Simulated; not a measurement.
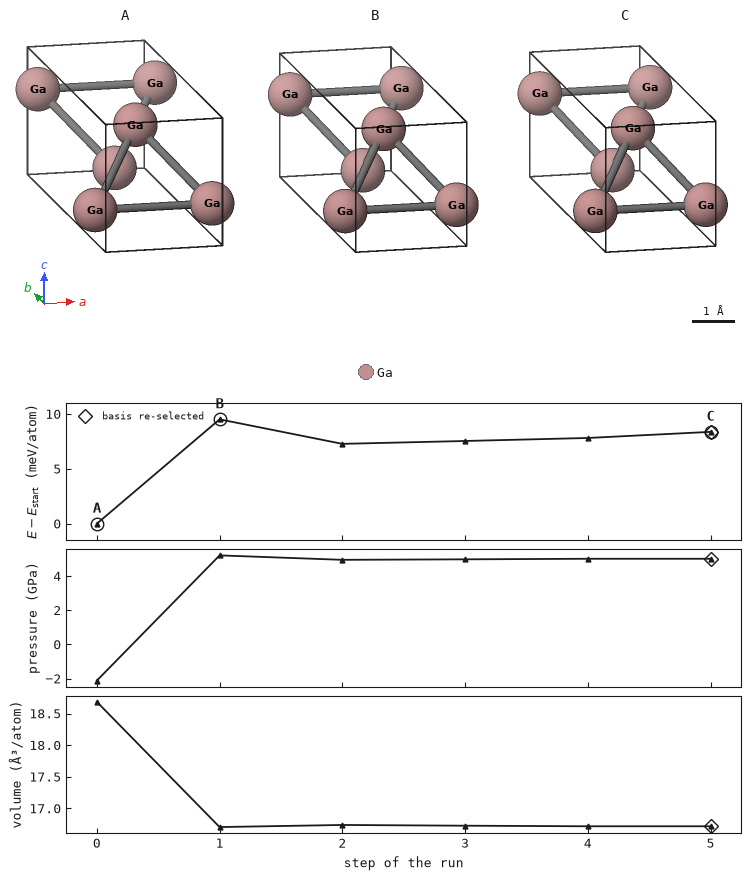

Frames of a relaxation of a crystal of Ga (set up in Cmcm), marked on the history of the run. A ball-and-stick model of the conventional cell (2 times the calculation's cell), seen slightly off an axis. Lengths and directions refer to the drawn axes.

The run lets cell and atoms move.

These are results of Kohn-Sham DFT of a periodic cell, PBEsol, built-in PAW, not measurements.

Input
```yaml
crystal:
  lattice:
    - [1.45, -4.065, 0.0]
    - [1.45, 4.065, 0.0]
    - [0.0, 0.0, 3.17]
  atoms:
    - { symbol: Ga, position: [0.133, 0.867, 0.75] }
    - { symbol: Ga, position: [0.867, 0.133, 0.25] }
hamiltonian:
  xc: pbesol
  pseudopotentials: { kind: paw }
kpoints:
  mp_grid: { grid: [10, 10, 8] }
scf:
  occupations: { method: fermi_dirac, width: 0.05 }
output:
  forces: true
  stress: true
  eigenvalues: true
  write_density: true
  write_potential: true
  elf: true
  volumetric_format: npy
relax:
  f_tol: 0.01
  max_steps: 40
  cell: { stress_tol: 0.05, p_target: 5.0 }
```

Command:
```bash
dft run input.yaml --threads 2 --pin off --max-ram 5632MiB --backend cpu --events-out ev --progress --plain --runs-dir out
```

Q: Describe the path.

A: After 4 accepted moves (5 points after the start) the energy has risen by 8.4 meV per atom. With the target pressure of 5 GPa, the enthalpy E + pV changes by −53.0 meV per atom. Largest force component: 0.21 eV/Å at the start, 0.0016 eV/Å at the end. Pressure: −2.11 GPa at the start and 5.01 GPa at the end. The SCF was repeated once at an unchanged geometry on a basis and grid sized afresh for the cell, which shifted the energy by 0.6 meV per atom at most. The largest moves relative to the cell, 0.012 Å, are those of Ga atoms. Cell: a 2.900 → 2.735 Å (−5.7 %), b 8.130 → 7.906 Å (−2.7 %), c 3.170 → 3.093 Å (−2.4 %). Volume −10.5 %. Near-neighbour distances that change, for instance: Ga–Ga 2.900 → 2.735 Å, Ga–Ga 2.869 → 2.756 Å, Ga–Ga 2.681 → 2.630 Å. The space group stays Cmcm (No. 63). Cost: 17 s on 2 threads of AMD EPYC 7R13 Processor (Zen 3) (shared host), peak memory 0.44 GiB. Energy changes below include the shifts from bases selected anew. From step 0 to 1: Ga atoms move most (0.03 Å), volume −10.6 %, energy +9.5 meV per atom. From step 1 to 5: energy −1.1 meV per atom.

```csv
step,"E − E(0), meV/atom","largest force component, eV/Å","pressure, GPa","volume, Å³/atom",note
0,0.00,0.2109,-2.11,18.685,
1,9.52,0.1195,5.21,16.706,
2,7.28,0.0232,4.95,16.739,
3,7.54,0.0050,4.98,16.728,
4,7.82,0.0016,5.01,16.719,
5,8.37,0.0016,5.01,16.719,"same geometry, new basis"
```
